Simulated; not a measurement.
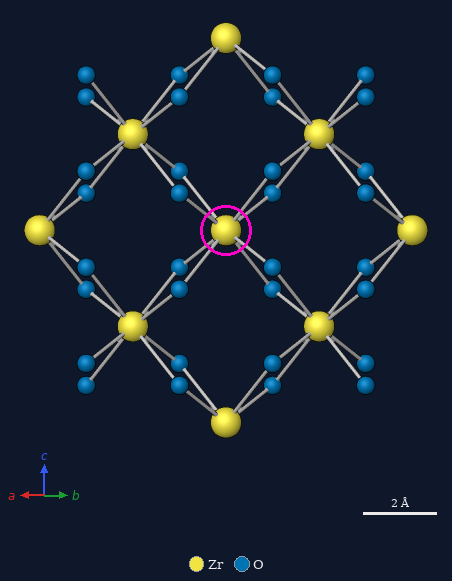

Perfect ZrO2. Style: ball-and-stick. Shown: the atoms within 6.0 Å of one point, in a slice 4.2 Å thick across the line of sight, along [110].

Method: DFT PBE, scalar-relativistic, plane waves, PAW. (plane-wave cutoff 420 eV; k-point mesh 2 × 2 × 2; occupations gaussian; smearing width 0.01 eV; collinear spin) The cell is small and the k-mesh coarse, so the numbers are rough. The axes drawn are those of the host's conventional cell.

A zirconium atom is replaced by yttrium at the ringed place, in charge state 0. The supercell has 24 sites, and the atoms are relaxed at the host's cell.

Question: Predict the relaxed surroundings of the defect.

Answer: In the host the Zr atom has 8 O at 2.08 to 2.43 Å; the Y atom ends with 8 O at 2.27 to 2.41 Å. Of the host's atoms, an oxygen atom moves furthest from its site, by 0.20 Å.

The relaxed defect, seen from the same direction:

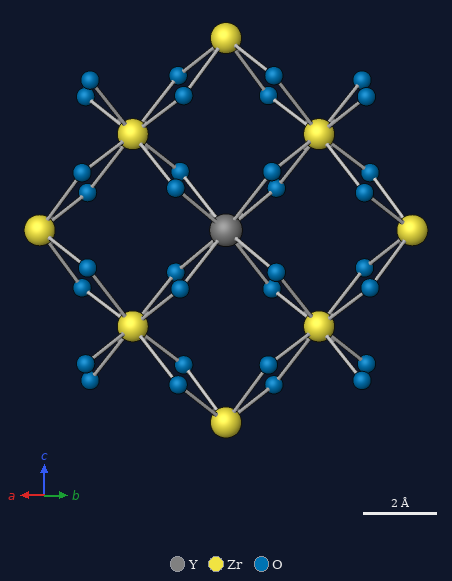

Wall-clock times with 24 atoms in the input, where recorded: PBE single point, 1.1 s on 4 threads of Intel Xeon 6975P-C (Granite Rapids); PBE relaxation, 84 s on 4 threads of Arm Neoverse V1. Each time covers all that its run computed. The machines were shared, and the program was a development build.
